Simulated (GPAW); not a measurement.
# Mg (Im-3m) in GPAW: phonons with PBE+D3(BJ)

Aim: the phonons of Mg with PBE+D3(BJ).

Program: GPAW 26.7.0. These are calculated values, not measurements. Logs are shortened: lines on timing, memory, paths and dates and some standing lists are left out, and cuts for length are marked. The log counts tension as positive stress, the text compression.

## (1) The crystal as given

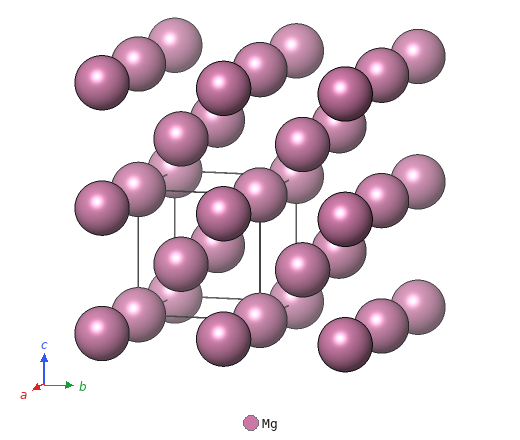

The structure, seen slightly off an axis (magnesium pink).

This isn't the form of Mg at room conditions, which is hcp.

## (2) Phonons, PBE+D3(BJ)

run.py

```python
import json
import numpy as np
from ase import Atoms
from ase.calculators.mixing import SumCalculator
from ase.io import read, write
from dftd3.ase import DFTD3
from phonopy import Phonopy
from phonopy.structure.atoms import PhonopyAtoms
from gpaw import GPAW

atoms = read('POSCAR')

calc = GPAW(mode='lcao',
            h=0.16,
            basis='dzp',
            xc='PBE',
            kpts={'size': (9, 9, 9), 'gamma': True},
            occupations={'name': 'fermi-dirac', 'width': 0.05},
            convergence={'density': 1e-06},
            maxiter=150,
            txt='gpaw.txt')
atoms.calc = SumCalculator([calc, DFTD3(method='pbe', damping='d3bj')])
energy = atoms.get_potential_energy()
forces = atoms.get_forces()
calc.write('gs.gpw')
write('result.traj', atoms)
print('Cell:', atoms.cell.cellpar().round(4))
print(atoms.get_scaled_positions().round(5))

def force_constants(scale):
    unit = PhonopyAtoms(symbols=atoms.get_chemical_symbols(), cell=atoms.cell[:] * scale**(1 / 3),
                        scaled_positions=atoms.get_scaled_positions())
    ph = Phonopy(unit, supercell_matrix=np.diag([2, 2, 2]), primitive_matrix=np.eye(3), symprec=1e-4)
    ph.generate_displacements(distance=0.01)
    forces = []
    for i, sc in enumerate(ph.supercells_with_displacements):
        a = Atoms(sc.symbols, cell=sc.cell, scaled_positions=sc.scaled_positions, pbc=True)
        c = GPAW(mode='lcao',
                 h=0.16,
                 basis='dzp',
                 xc='PBE',
                 kpts={'size': (5, 5, 5), 'gamma': True},
                 occupations={'name': 'fermi-dirac', 'width': 0.05},
                 convergence={'density': 1e-06},
                 maxiter=150,
                 txt=f'disp-{scale:.3f}-{i:02d}.txt')
        a.calc = SumCalculator([c, DFTD3(method='pbe', damping='d3bj')])
        f = a.get_forces()
        forces.append(f - f.mean(axis=0))
        print(f'displacement {i}: drift', f.mean(axis=0).round(5), flush=True)
    ph.forces = forces
    ph.produce_force_constants()
    ph.symmetrize_force_constants()
    return ph

qpoints = [[0.0, 0.0, 0.0], [0.0, 0.0, 0.5], [0.0, 0.5, 0.0], [0.0, 0.5, 0.5], [0.5, 0.0, 0.0], [0.5, 0.0, 0.5], [0.5, 0.5, 0.0], [0.5, 0.5, 0.5]]
results = {}
for scale in [1.0]:
    ph = force_constants(scale)
    ph.run_qpoints(qpoints)
    nu = ph.qpoints.frequencies * 33.35641  # THz to cm^-1
    results[f'{scale:.3f}'] = nu.tolist()
    for qp, f in zip(qpoints, nu):
        print(scale, np.round(qp, 4), f.round(2))

path = atoms.cell.bandpath('GHNGPH,PN', npoints=60, eps=1e-4)
ph.run_qpoints(path.kpts)
results['path'] = (ph.qpoints.frequencies * 33.35641).tolist()
results['path_q'] = path.kpts.tolist()
x, ticks, names = path.get_linear_kpoint_axis()
results['axis'] = [x.tolist(), list(ticks), names]
ph.run_mesh([15, 15, 15], is_gamma_center=True)
ph.run_thermal_properties(temperatures=[0, 100, 200, 300, 500, 800], cutoff_frequency=0.05)
tp = ph.thermal_properties
results['thermal'] = [list(v) for v in (tp.temperatures, tp.free_energy, tp.entropy, tp.heat_capacity)]
for t, fv, s, cv in zip(*results['thermal']):
    print(f'{t:6.0f} K  F {fv:9.4f} kJ/mol  S {s:9.4f} J/K/mol  Cv {cv:9.4f} J/K/mol')
json.dump(results, open('phonons.json', 'w'))
```

POSCAR

```
Mg
1.0
   -1.7727644967      1.7727644967      1.7727644967
    1.7727644967     -1.7727644967      1.7727644967
    1.7727644967      1.7727644967     -1.7727644967
Mg
1
Direct
    0.0000000000      0.0000000000      0.0000000000
```

Potentials or basis: GPAW PAW data sets (gpaw-data 1.2.1), lcao:dzp.

Run with:

```console
> OMP_NUM_THREADS=1 python run.py
```

gpaw.txt:

```text
__  _  _
 | _ |_)|_||  |
 |__||  | ||/\| - 26.7.0

Input parameters:
  mode=LCAO(),
  basis={'default': 'dzp'},
  convergence={'density': 1e-06},
  h=0.16,
  kpts=MonkhorstPack(size=(9, 9, 9), gamma=True),
  maxiter=150,
  occupations=Occupations(name='fermi-dirac', width=0.05),
  xc=XC(name='PBE')

       Mg

Atoms  # Å, Bohr magnetons
|   | symbol |        x |        y |        z |    initial magnetic moments |
|---|--------|----------|----------|----------|-----------------------------|
| 0 |     Mg | 0.000000 | 0.000000 | 0.000000 | ( 0.0000,  0.0000,  0.0000) |

Unit cell  # Å
| periodic |         x |         y |         z |  lengths |     angles |
|----------|-----------|-----------|-----------|----------|------------|
|      yes | -1.772764 |  1.772764 |  1.772764 | 3.070518 | 109.471221 |
|      yes |  1.772764 | -1.772764 |  1.772764 | 3.070518 | 109.471221 |
|      yes |  1.772764 |  1.772764 | -1.772764 | 3.070518 | 109.471221 |

Number of symmetries: 48
Symmetry operations  # r_c * U_cc + t_c -> r_c
|    | kind |            matrix            |
|----|------|------------------------------|
|  0 |  σ   |  1, 1, 1,  0, 0,-1,  0,-1, 0 |
|  1 |  C4  |  1, 1, 1,  0, 0,-1, -1, 0, 0 |
|  2 |  C2  |  1, 1, 1,  0,-1, 0,  0, 0,-1 |
|  3 |  S6  |  1, 1, 1,  0,-1, 0, -1, 0, 0 |
|  4 |  S6  |  1, 1, 1, -1, 0, 0,  0, 0,-1 |
|  5 |  C4  |  1, 1, 1, -1, 0, 0,  0,-1, 0 |
|  6 |  E   |  1, 0, 0,  0, 1, 0,  0, 0, 1 |
|  7 |  σ   |  1, 0, 0,  0, 1, 0, -1,-1,-1 |
|  8 |  σ   |  1, 0, 0,  0, 0, 1,  0, 1, 0 |
|  9 |  C3  |  1, 0, 0,  0, 0, 1, -1,-1,-1 |
| 10 |  C3  |  1, 0, 0, -1,-1,-1,  0, 1, 0 |
| 11 |  σ   |  1, 0, 0, -1,-1,-1,  0, 0, 1 |
| 12 |  σ   |  0, 1, 0,  1, 0, 0,  0, 0, 1 |
| 13 |  C2  |  0, 1, 0,  1, 0, 0, -1,-1,-1 |
| 14 |  C3  |  0, 1, 0,  0, 0, 1,  1, 0, 0 |
| 15 |  S4  |  0, 1, 0,  0, 0, 1, -1,-1,-1 |
| 16 |  S4  |  0, 1, 0, -1,-1,-1,  1, 0, 0 |
[... 17 lines left out ...]
| 34 |  σ   |  0,-1, 0, -1, 0, 0,  1, 1, 1 |
| 35 |  C2  |  0,-1, 0, -1, 0, 0,  0, 0,-1 |
| 36 |  C2  | -1, 0, 0,  1, 1, 1,  0, 0,-1 |
| 37 |  S6  | -1, 0, 0,  1, 1, 1,  0,-1, 0 |
| 38 |  S6  | -1, 0, 0,  0, 0,-1,  1, 1, 1 |
| 39 |  C2  | -1, 0, 0,  0, 0,-1,  0,-1, 0 |
| 40 |  C2  | -1, 0, 0,  0,-1, 0,  1, 1, 1 |
| 41 |  i   | -1, 0, 0,  0,-1, 0,  0, 0,-1 |
| 42 |  S4  | -1,-1,-1,  1, 0, 0,  0, 1, 0 |
| 43 |  C3  | -1,-1,-1,  1, 0, 0,  0, 0, 1 |
| 44 |  C3  | -1,-1,-1,  0, 1, 0,  1, 0, 0 |
| 45 |  σ   | -1,-1,-1,  0, 1, 0,  0, 0, 1 |
| 46 |  S4  | -1,-1,-1,  0, 0, 1,  1, 0, 0 |
| 47 |  C2  | -1,-1,-1,  0, 0, 1,  0, 1, 0 |

BZ-sampling:
  Number of BZ points: 729
  Number of IBZ points: 35

  Monkhorst-Pack size: [9, 9, 9]
  Monkhorst-Pack shift: [0, 0, 0]

K-points  # in reciprocal-cell coordinates
|     |                                coordinates |     weight |
|-----|--------------------------------------------|------------|
|   0 | (  0.00000000,   0.00000000,   0.00000000) | 0.00137174 |
|   1 | (  0.11111111,   0.00000000,   0.00000000) | 0.01646091 |
|   2 | (  0.11111111,   0.11111111,  -0.11111111) | 0.00823045 |
|   3 | (  0.22222222,   0.00000000,  -0.11111111) | 0.03292181 |
|   4 | (  0.22222222,   0.00000000,   0.00000000) | 0.01646091 |
|   5 | (  0.22222222,   0.11111111,  -0.11111111) | 0.03292181 |
|   6 | (  0.22222222,   0.22222222,  -0.22222222) | 0.00823045 |
|   7 | (  0.33333333,  -0.11111111,  -0.11111111) | 0.01097394 |
|   8 | (  0.33333333,   0.00000000,  -0.11111111) | 0.06584362 |
|   9 | (  0.33333333,   0.00000000,   0.00000000) | 0.01646091 |
| ... |                                            |            |
|  34 | (  0.44444444,   0.44444444,   0.44444444) | 0.01097394 |

basis functions: 19
Spin-components: 1 (collinear spins)
Bands:           8
Projectors:      5
Spin-degeneracy: 2
Datatype:        <class 'complex'>

Parallelization:
  kpt:    1
  domain: 1
  band:   1

Density:
  Valence electrons: 10.0
  Components: 1
  Grid points: [16 16 16]
  Charge: 0.0  # |e|

Potential:
  Grid points: [16 16 16]

species:
  Mg:
    name:    Magnesium
    Z:       12.0
    valence: 10
    core:    2
    charge:  0.0  # [|e|]
    compensation charges:
      type: gauss
      rc: 0.33  # [Å]
      lmax: 2
    cutoffs:
      filter: 1.86  # [Å]
      core: 0.54  # [Å]
    projectors
    | kind |    occ | energy [eV] | rcut [Å] |
    |------|--------|-------------|----------|
    |   2s |  2.000 |     -79.840 |    1.090 |
    |   3s |  2.000 |      -4.705 |    1.090 |
    |   2p |  6.000 |     -46.613 |    1.085 |
    |   3p |  0.000 |      -1.330 |    1.085 |
    |    d |        |       0.000 |    1.037 |

[... 64 lines left out ...]
|  1 |  C4  |  1, 1, 1,  0, 0,-1, -1, 0, 0 |
|  2 |  C2  |  1, 1, 1,  0,-1, 0,  0, 0,-1 |
|  3 |  S6  |  1, 1, 1,  0,-1, 0, -1, 0, 0 |
|  4 |  S6  |  1, 1, 1, -1, 0, 0,  0, 0,-1 |
|  5 |  C4  |  1, 1, 1, -1, 0, 0,  0,-1, 0 |
|  6 |  E   |  1, 0, 0,  0, 1, 0,  0, 0, 1 |
|  7 |  σ   |  1, 0, 0,  0, 1, 0, -1,-1,-1 |
|  8 |  σ   |  1, 0, 0,  0, 0, 1,  0, 1, 0 |
|  9 |  C3  |  1, 0, 0,  0, 0, 1, -1,-1,-1 |
| 10 |  C3  |  1, 0, 0, -1,-1,-1,  0, 1, 0 |
| 11 |  σ   |  1, 0, 0, -1,-1,-1,  0, 0, 1 |
| 12 |  σ   |  0, 1, 0,  1, 0, 0,  0, 0, 1 |
| 13 |  C2  |  0, 1, 0,  1, 0, 0, -1,-1,-1 |
| 14 |  C3  |  0, 1, 0,  0, 0, 1,  1, 0, 0 |
| 15 |  S4  |  0, 1, 0,  0, 0, 1, -1,-1,-1 |
| 16 |  S4  |  0, 1, 0, -1,-1,-1,  1, 0, 0 |
[... 17 lines left out ...]
| 34 |  σ   |  0,-1, 0, -1, 0, 0,  1, 1, 1 |
| 35 |  C2  |  0,-1, 0, -1, 0, 0,  0, 0,-1 |
| 36 |  C2  | -1, 0, 0,  1, 1, 1,  0, 0,-1 |
| 37 |  S6  | -1, 0, 0,  1, 1, 1,  0,-1, 0 |
| 38 |  S6  | -1, 0, 0,  0, 0,-1,  1, 1, 1 |
| 39 |  C2  | -1, 0, 0,  0, 0,-1,  0,-1, 0 |
| 40 |  C2  | -1, 0, 0,  0,-1, 0,  1, 1, 1 |
| 41 |  i   | -1, 0, 0,  0,-1, 0,  0, 0,-1 |
| 42 |  S4  | -1,-1,-1,  1, 0, 0,  0, 1, 0 |
| 43 |  C3  | -1,-1,-1,  1, 0, 0,  0, 0, 1 |
| 44 |  C3  | -1,-1,-1,  0, 1, 0,  1, 0, 0 |
| 45 |  σ   | -1,-1,-1,  0, 1, 0,  0, 0, 1 |
| 46 |  S4  | -1,-1,-1,  0, 0, 1,  1, 0, 0 |
| 47 |  C2  | -1,-1,-1,  0, 0, 1,  0, 1, 0 |

BZ-sampling:
  Number of BZ points: 729
  Number of IBZ points: 35

  Monkhorst-Pack size: [9, 9, 9]
  Monkhorst-Pack shift: [0, 0, 0]

K-points  # in reciprocal-cell coordinates
|     |                                coordinates |     weight |
|-----|--------------------------------------------|------------|
|   0 | (  0.00000000,   0.00000000,   0.00000000) | 0.00137174 |
|   1 | (  0.11111111,   0.00000000,   0.00000000) | 0.01646091 |
|   2 | (  0.11111111,   0.11111111,  -0.11111111) | 0.00823045 |
|   3 | (  0.22222222,   0.00000000,  -0.11111111) | 0.03292181 |
|   4 | (  0.22222222,   0.00000000,   0.00000000) | 0.01646091 |
|   5 | (  0.22222222,   0.11111111,  -0.11111111) | 0.03292181 |
|   6 | (  0.22222222,   0.22222222,  -0.22222222) | 0.00823045 |
|   7 | (  0.33333333,  -0.11111111,  -0.11111111) | 0.01097394 |
|   8 | (  0.33333333,   0.00000000,  -0.11111111) | 0.06584362 |
|   9 | (  0.33333333,   0.00000000,   0.00000000) | 0.01646091 |
| ... |                                            |            |
|  34 | (  0.44444444,   0.44444444,   0.44444444) | 0.01097394 |

basis functions: 19
Spin-components: 1 (collinear spins)
Bands:           8
Projectors:      5
Spin-degeneracy: 2
Datatype:        <class 'complex'>

Parallelization:
  kpt:    1
  domain: 1
  band:   1

Density:
  Valence electrons: 10.0
  Components: 1
  Grid points: [16 16 16]
  Charge: 0.0  # |e|

Potential:
  Grid points: [16 16 16]

species:
  Mg:
    name:    Magnesium
    Z:       12.0
    valence: 10
    core:    2
    charge:  0.0  # [|e|]
    compensation charges:
      type: gauss
      rc: 0.33  # [Å]
      lmax: 2
    cutoffs:
      filter: 1.86  # [Å]
      core: 0.54  # [Å]
    projectors
    | kind |    occ | energy [eV] | rcut [Å] |
    |------|--------|-------------|----------|
    |   2s |  2.000 |     -79.840 |    1.090 |
    |   3s |  2.000 |      -4.705 |    1.090 |
    |   2p |  6.000 |     -46.613 |    1.085 |
    |   3p |  0.000 |      -1.330 |    1.085 |
    |    d |        |       0.000 |    1.037 |

    LCAO basis set for Mg:
      Name: dzp
      File: <dir>
      Number of radial functions: 9
      Number of spherical harmonics: 19
        l=0, rc=2.7969 Bohr: 2s-sz confined orbital
        l=0, rc=9.2344 Bohr: 3s-sz confined orbital
        l=1, rc=3.1406 Bohr: 2p-sz confined orbital
        l=1, rc=12.7188 Bohr: 3p-sz confined orbital
        l=0, rc=1.8125 Bohr: 2s-dz split-valence wave
        l=0, rc=5.5156 Bohr: 3s-dz split-valence wave
        l=1, rc=2.0938 Bohr: 2p-dz split-valence wave
        l=1, rc=7.7969 Bohr: 3p-dz split-valence wave
        l=1, rc=9.2344 Bohr: p-type Gaussian polarization
      Number of RI-basis functions 0

Reference energy: -5449.644889  # eV

eigensolver:
  <gpaw.new.lcao.eigensolver.LCAOEigensolver object at 0xf1884f2fae40>
density mixing:
  MSR1-Mixer
  Pratt-step length: 0.05
  Maximum mixing coefficient: 0.75
  Old densities: 10
  SVD Regularization: 0.005
  Good broyden scale: 1.0
  Trust region scale: 1.0
  Backstep threshold: 4.0
  History deletion threshold: 6.0
  Fourier metric: weight=20.0, sigma=0.015

occupation numbers:
  Fermi-Dirac:
    width: 0.0500  # eV

FastPoissonSolver using
    Stencil: 8*3+1=25 point O(h^6) finite-difference Laplacian
    FFT axes: [np.int64(0), np.int64(1), np.int64(2)]
    FST axes: []

xc functional:
  name: PBE with 2 nearest neighbor stencil
interpolation: tri-quintic # 5. degree polynomial

convergence criteria:
- Maximum integral of absolute [dens]ity change: 1e-06 electrons / valence electron
- Maximum [total energy] change in last 3 cyles: 0.0005 eV / valence electron
- Maximum integral of absolute [eigenst]ate change: 4e-08 eV^2 / valence electron
maximum number of iterations: 150

SCF iterations
|iter     | |      energy | eigst |  dens |
|---------|-|-------------|-------|-------|
|iter:   1| |   -1.367484 |      c|       |
|iter:   2| |   -1.367730 |      c| -1.58 |
|iter:   3| |   -1.369008c|      c| -1.60 |
|iter:   4| |   -1.369092c|      c| -2.11 |
|iter:   5| |   -1.369090c|      c| -4.11 |
|iter:   6| |   -1.369090c|      c| -4.69 |
|iter:   7| |   -1.369090c|      c| -5.27 |
|iter:   8| |   -1.369090c|      c| -6.70c|

Converged in 8 steps
Energy contributions relative to reference atoms: (reference = -5449.644889)

Energy contributions:
  Kinetic:           4.023398
  Coulomb:          -2.115852
  Zero:              0.000830
  External:          0.000000
  Xc:               -3.275760
  Entropy:          -0.003413
  Spinorbit:         0.000000
  ----------------------------
  Free energy:      -1.370796
  Extrapolated:     -1.369090

dipole moment: (-2.547380, -2.547380, -2.547380)  # |e|*Ang

Fermi level: 3.959
Eigenvalues  # (at kpt = [0.000, 0.000, 0.000])
| band index |      eig [eV] | occ [0-2] |
|------------|---------------|-----------|
|          0 |       -72.166 |     2.000 |
|          1 |       -38.906 |     2.000 |
|          2 |       -38.906 |     2.000 |
|          3 |       -38.906 |     2.000 |
|          4 |        -3.301 |     2.000 |
|          5 |        19.367 |     0.000 |
|          6 |        19.367 |     0.000 |
|          7 |        19.368 |     0.000 |

No gap
No difference between direct/indirect transitions

Forces  # eV/Ang
|        x |       y |       z |
|----------|---------|---------|
| -0.00000 | 0.00000 | 0.00000 |  # Mg   0

# Writing to gs.gpw (mode='')
```

Wall time 13 min (1 thread of Arm Neoverse V2, shared host); peak memory 0.58 GiB.

Results:

```yaml
Free_energy: -1.6627 eV
Band_gap_on_the_k_mesh: none (metal or under the smearing width)
Highest_phonon_frequency: 259 cm⁻¹
Dispersion_energy_per_atom: -0.292 eV
```

Phonon frequencies in cm⁻¹ (negative: imaginary):
```csv
q point,frequencies
"(0.000, 0.000, 0.000)",0 0 0
"(0.000, 0.000, 0.500)",37 196 259
"(0.000, 0.500, 0.000)",37 196 259
"(0.000, 0.500, 0.500)",37 196 259
"(0.500, 0.000, 0.000)",37 196 259
"(0.500, 0.000, 0.500)",37 196 259
"(0.500, 0.500, 0.000)",37 196 259
"(0.500, 0.500, 0.500)",245 245 245
```

Caveat: phonon bands are interpolated from a small supercell; the basis of atomic orbitals isn't converged, which shifts pressures, moduli and gaps.
